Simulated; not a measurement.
**Density-of-states calculation, with input and output: BaTiO3 (part 2 of 2)**

Continued. System: BaTiO3 (R3m, 10 atoms in the cell). Method: DFT with PBE, PAW plane waves, Ueff = 5.34 eV on Ti d, spin-polarised; cutoff 420 eV, 5×3×5 k-mesh, Fermi–Dirac smearing, collinear spins. The structure derives from an entry of the Crystallography Open Database.

Geometry of the input (Å; fractional positions):
```
3.9666  0.0000  0.0000
0.0227  7.9332  0.0000
0.0114  0.0113  3.9666
Ba 0.0000  0.0000  0.0000
Ba 0.0000  0.5000  0.0000
Ti 0.4893  0.2446  0.4893
Ti 0.4893  0.7447  0.4893
O  0.5113  0.2556  0.0200
O  0.5113  0.7557  0.0200
O  0.0200  0.2556  0.5113
O  0.0200  0.7556  0.5113
O  0.5113  0.0100  0.5113
O  0.5113  0.5100  0.5113
```

### Output, continued
```
--- Forces (eV/Å), atoms counted from 1 ---
  atom   1  Ba     0.01442609     0.01418877     0.01434442
  atom   2  Ba     0.01442609     0.01418877     0.01434442
  atom   3  Ti     0.47096173     0.46679520     0.46828536
  atom   4  Ti     0.47096173     0.46679520     0.46828536
  atom   5  O      0.04292345     0.04278447    -0.56910936
  atom   6  O      0.04292345     0.04278447    -0.56910936
  atom   7  O     -0.56885975     0.04453561     0.04442478
  atom   8  O     -0.56885975     0.04453561     0.04442478
  atom   9  O      0.04052599    -0.56829556     0.04203236
  atom  10  O      0.04052599    -0.56829556     0.04203236
  max |Σ_I F_I| component: 4.50e-5 eV/Å
--- Stress (GPa, compression-positive) ---
       12.095042      -0.235083      -0.235025
       -0.235082      12.095873      -0.233739
       -0.235025      -0.233740      12.097725
  P = ⅓ Tr σ = 12.0962 GPa (120.962 kbar)
--- Band table (eV; the first three rows and the last of 48) ---
  k-point 0 ↑: bands = ["-46.7066", "-46.7046", "-22.9666", "-22.9201", "-22.9166", "-22.9160", "-22.9160", "-22.9139", "-13.7516", "-13.6105", "-6.2882", "-6.0524", "-5.2472", "-5.2471", "-5.2165", "-5.0578", "1.0412", "1.0412", "1.0424", "1.2511", "1.2592", "1.5138", "6.8188", "8.0224", "8.0377", "8.5285", "8.5286", "8.5362", "8.8133", "8.8237", "9.2351", "9.3245", "9.5415", "9.5415", "9.7190", "9.9473", "9.9959", "10.4749", "10.5285", "10.5285", "13.8888", "13.8888", "14.0106", "14.0239", "15.1709", "15.2038", "15.2235", "15.2239", "15.2761", "16.0843", "16.0843", "17.0282"]
  k-point 1 ↑: bands = ["-46.7062", "-46.7046", "-22.9654", "-22.9345", "-22.9317", "-22.9177", "-22.9153", "-22.9144", "-13.7040", "-13.5717", "-6.1083", "-6.0953", "-5.2367", "-5.2297", "-5.2095", "-5.1480", "1.1109", "1.1137", "1.1530", "1.2069", "1.3205", "1.3334", "6.7497", "7.7145", "7.8912", "7.9549", "8.1017", "8.4046", "8.4211", "8.8260", "9.2285", "9.2802", "9.3369", "9.4909", "9.5045", "9.8453", "9.8785", "10.1993", "10.3422", "10.3853", "13.9426", "14.3149", "14.3577", "14.3824", "15.1617", "15.2324", "15.2600", "15.7545", "16.0729", "16.7481", "16.8125", "17.5718"]
  k-point 2 ↑: bands = ["-46.7049", "-46.7042", "-22.9639", "-22.9619", "-22.9583", "-22.9167", "-22.9141", "-22.9133", "-13.6244", "-13.5075", "-6.2548", "-5.7312", "-5.3012", "-5.2742", "-5.2195", "-5.0902", "1.0250", "1.0502", "1.2299", "1.2371", "1.4475", "1.4694", "6.5518", "6.9669", "7.0562", "7.2159", "8.0856", "8.1016", "8.2640", "8.3938", "8.8820", "8.9055", "9.1661", "9.2521", "9.3446", "9.9241", "9.9843", "10.0137", "10.0467", "10.7557", "14.0125", "15.0386", "15.0756", "15.0923", "15.2272", "15.2818", "15.3861", "15.9297", "16.9203", "17.9221", "18.3134", "18.5782"]
  k-point 23 ↓: bands = ["-46.7044", "-46.7044", "-22.9598", "-22.9588", "-22.9567", "-22.9554", "-22.9486", "-22.9252", "-13.5028", "-13.4711", "-5.6704", "-5.4266", "-5.2714", "-5.2081", "-5.1849", "-5.1603", "0.5184", "0.5447", "0.8161", "0.8534", "0.8601", "1.2524", "6.5754", "6.6330", "7.2166", "7.2226", "7.3916", "7.5181", "8.2004", "8.2180", "8.5153", "8.6688", "8.6947", "8.8135", "10.0154", "10.1635", "10.4283", "10.5106", "10.6932", "10.7085", "15.0795", "15.2351", "15.3919", "15.4389", "15.4796", "15.5171", "16.7281", "17.7755", "18.1240", "18.3866", "18.5712", "18.7836"]
Occupation matrices written to [file]
--- Löwdin populations: 10 sites ---
  site symbol       q [e]    m [muB]
     0     Ba      8.2260     0.0000
     1     Ba      8.2260     0.0000
     2     Ti     10.6037     0.0000
     3     Ti     10.6037     0.0000
     4      O      6.9287     0.0000
     5      O      6.9287     0.0000
     6      O      6.9287     0.0000
     7      O      6.9287     0.0000
     8      O      6.9286     0.0000
     9      O      6.9286     0.0000
  spilling = 0.009606 (of n_electrons = 80.000000)
--- Bader charges: 10 sites ---
  site symbol  charge [e]  shift [e]    m [muB]
     0     Ba      1.5218     0.0000     0.0000
     1     Ba      1.5218     0.0000     0.0000
     2     Ti      2.3717     0.0046     0.0000
     3     Ti      2.3717     0.0046     0.0000
     4      O     -1.2978     0.0015     0.0000
     5      O     -1.2978     0.0015     0.0000
     6      O     -1.2978     0.0015     0.0000
     7      O     -1.2978     0.0015     0.0000
     8      O     -1.2978     0.0015     0.0000
     9      O     -1.2978     0.0015     0.0000
  estimated error of the sums over rays = 5.2e-4 e
```

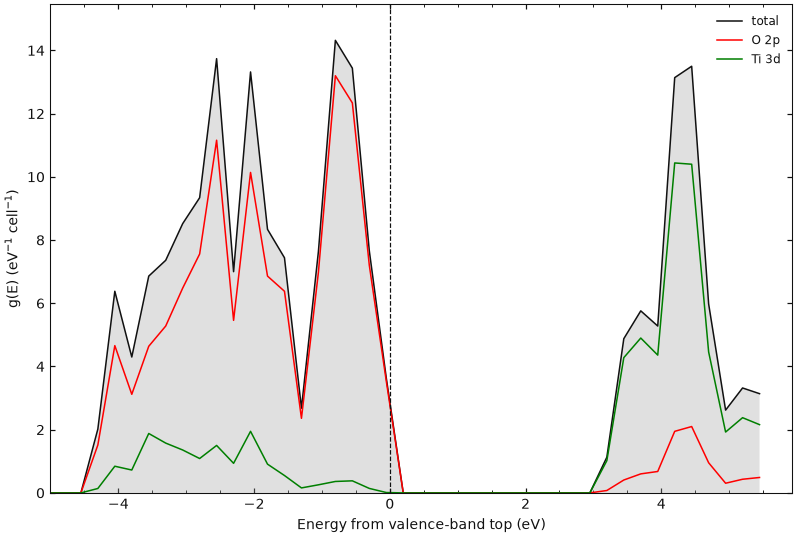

**Figure 1.** Density of states (projected on Löwdin-orthogonalised atomic shells), with energies from the valence-band top. There is a gap of 3.09 eV on the k-point mesh.

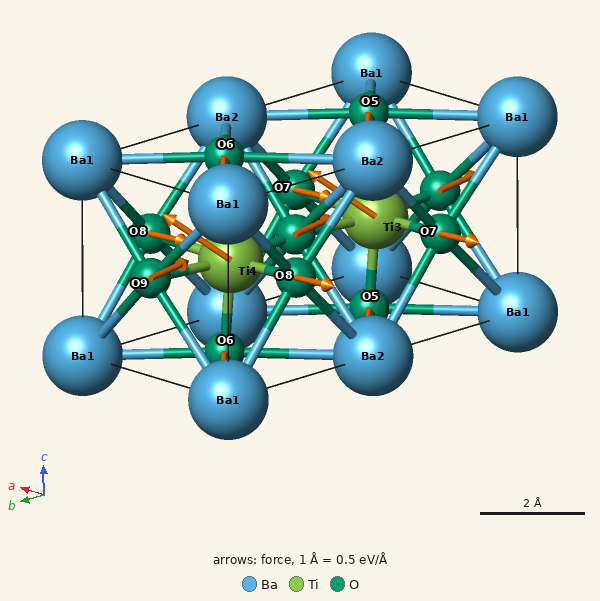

**Figure 2.** Forces on the atoms as orange arrows (ball-and-stick view of the cell of the calculation, seen at an oblique angle; atoms are numbered from 1 in the order of the input); the smallest are left out. The largest act on Ti3, Ti4 (0.81 eV/Å); all 6 O atoms (0.57 eV/Å). The geometry is not a stationary point of this energy.

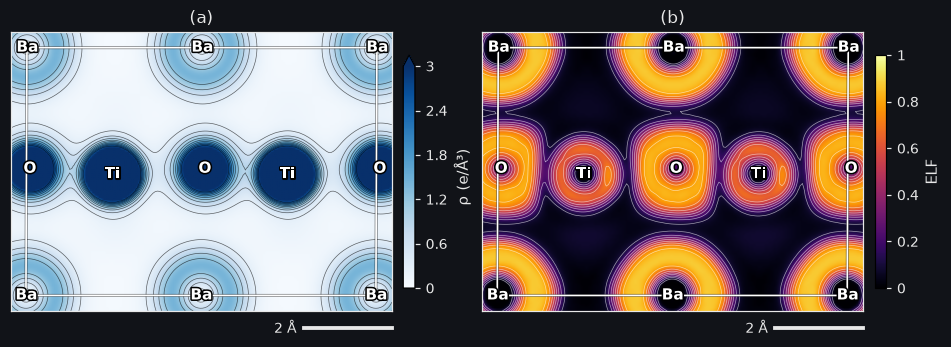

**Figure 3.** (a) valence pseudo-density; (b) ELF on the (101̄) plane of the calculation cell. The plane passes through Ba, Ti and O nuclei. Ti–O (1.87 Å): ρ at the midpoint is about 0.91 e/Å³; the ELF is about 0.25 at the midpoint. Ti–O (2.11 Å): the density is about 0.48 e/Å³ at the midpoint; the ELF is about 0.15 at the midpoint. Ba–O (2.87 Å): ρ at the midpoint is about 0.18 e/Å³; the ELF is about 0.10 at the midpoint, as expected for a contact without a shared pair. Away from the nuclei the density in this plane falls to 0.04 e/Å³ at its lowest. The strong features right at Ba and Ti lie inside the PAW spheres (semicore, d or f shells) and say nothing about bonding. The plotted fields are those of the smooth pseudo-waves, so they aren't physical inside the PAW spheres.

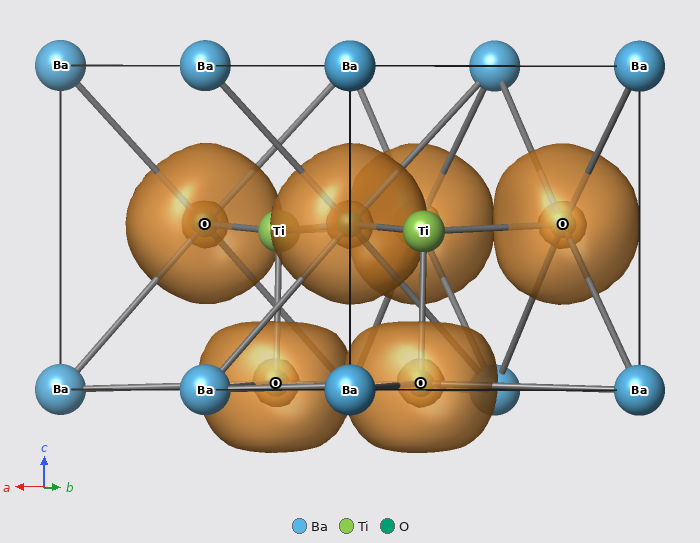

**Figure 4.** Isosurface of the ELF at 0.6 (orange), seen along [110]. Core shells and regions of very low density are left out. Sticks mark near contacts. The outline is the calculation cell. Values along some short contacts: Ti–O (1.87 Å): the ELF is about 0.25 at the midpoint. Ba–O (2.75 Å): the ELF is about 0.15 at the midpoint, which marks a contact without a shared pair.

The run behind this (10 atoms in its input) took 40 s of wall time on 2 threads of AMD EPYC 9R45 (Zen 5). The command was `dft run input.yaml --threads 2 --pin off --max-ram 5120MiB --backend cpu --events-out ev --progress --plain --runs-dir out`. The host was shared with other jobs. The program was a development build.
